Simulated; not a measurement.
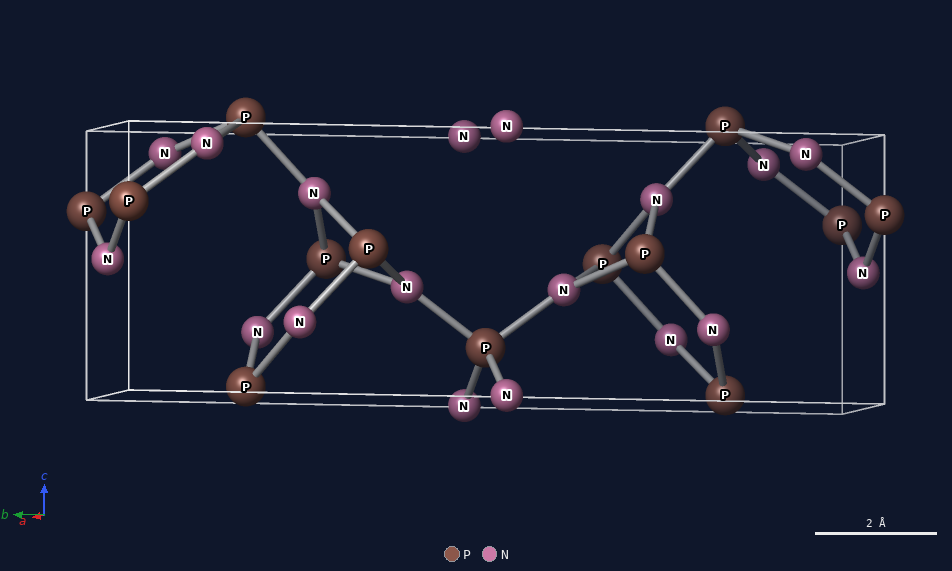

Shown here is a ball-and-stick view of the crystal, taken from a general direction. The frame is the conventional unit cell; atoms at its boundary are shown with their periodic copies.

Cell: a = 2.629 Å, b = 13.058 Å, c = 4.490 Å, α = 90.00°, β = 90.00°, γ = 90.00°.

Bonds are drawn for N–P up to 2.06 Å (cut-off distances).

The composition is P$_{3}$N$_{5}$.

### Lattice type?

Body-centred orthorhombic.

### Name the space group.

Imm2 (No. 44), with P on 4d, P on 2a, N on 4d, N on 4d and N on 2b.

### What is the topology of the bonding, in broad terms?

The bonds build a three-dimensional framework.

The starting point was a structure listed in the Materials Project. Earlier steps of the study may have refined or changed the cell and positions. The program was used for an electronic-structure calculation on it.

Time and hardware: the PBE single point behind this (16 atoms in its input) took 2.4 s on 4 threads (processor not recorded). Command: `dft run input.yaml --threads 4 --pin off --max-ram 5120MiB --backend cpu --events-out ev --progress --plain --runs-dir out`. The program was a development build.
